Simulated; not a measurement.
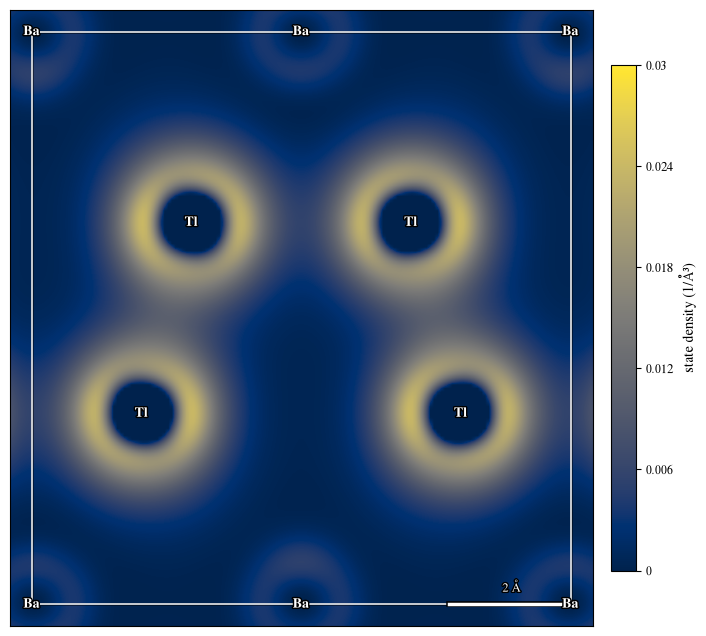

Figure. BaTl2. Density of the Kohn–Sham states from −8.5 to −5.7 eV about the Fermi level (the lower third of the occupied valence band), scaled to one electron a cell: a map on the (110) plane of the conventional cell.

Space group P6_3/mmc. Spin-orbit coupling, left out here, splits and shifts the levels of such heavy elements, by tenths of an eV up to several eV. The cell comes from a database of computed structures, not from a measurement.

The calculation used an electronic-structure code, DFT PBE, scalar-relativistic, plane waves, PAW.

The plotted fields are those of the smooth pseudo-waves, so they aren't physical inside the PAW spheres.

Input file:

```
crystal:
  lattice:
    - [5.294107463, 0.0, 0.0]
    - [-2.6470537315, 4.5848315533, 0.0]
    - [0.0, 0.0, 8.62833932]
  atoms:
    - { symbol: Ba, position: [0.0, 0.0, 0.25] }
    - { symbol: Ba, position: [0.0, 0.0, 0.75] }
    - { symbol: Tl, position: [0.33333333, 0.66666667, 0.45373435] }
    - { symbol: Tl, position: [0.66666667, 0.33333333, 0.95373435] }
    - { symbol: Tl, position: [0.66666667, 0.33333333, 0.54626565] }
    - { symbol: Tl, position: [0.33333333, 0.66666667, 0.04626565] }
basis:
  ecutwfc: 420
  fft_grid_basis: typed
kpoints:
  mp_grid: { grid: [9, 9, 4] }
hamiltonian:
  xc: pbe
  pseudopotentials: { kind: paw }
scf:
  occupations: { method: gaussian, width: 0.05 }
  n_extra_bands: 6
output:
  forces: true
  stress: false
  eigenvalues: true
  bader: false
  write_density: false
  volumetric_format: npy
  band_densities:
    - { e_range: [-0.25, 0.25] }
    - { e_range: [-1.2, 0.0] }
    - { e_range: [0.0, 1.2] }
    - { e_range: [-8.54, -5.68] }
    - { e_range: [-5.68, -2.84] }
    - { e_range: [-11.87, -11.01] }
    - { e_range: [-13.92, -13.41] }
  dos:
    e_range: [-30, 8]
    de: 0.02
    method: { smearing: { sigma: 0.03, scheme: gaussian } }
    projected: { site_lists: { Ba: [Ba], Tl: [Tl] } }
checkpoint:
  read: start.run
  write: ck
  compress: false
  write_wavefunctions: false
  write_every: 100000
```

Launched as:

```sh
dft run input.yaml --threads 2 --pin off --max-ram 4096MiB --backend cpu --events-out ev --progress --plain --runs-dir out
```

The picture shows the conventional cell (a = 5.29 Å, b = 5.29 Å, c = 8.63 Å, α = 90.00°, β = 90.00°, γ = 120.00°).

### Describe these states.

Löwdin projections on the PAW files' atomic orbitals give Tl 6s (70 %) and Tl 6p (20 %). At the bottom of an sp band the diffuse p orbitals of such a set take a share of s-like charge between the atoms, so the p share there is overstated. In space (atomic cells sized by Bader volumes) the density divides as Tl about 90 % and Ba about 10 %.

Run times: of two timed runs behind this (inputs of 6 atoms), the shorter took 29 s of wall time and the longer 40 s, on 2 threads of Arm Neoverse N1. The hosts were shared with other jobs. The program was a development build.
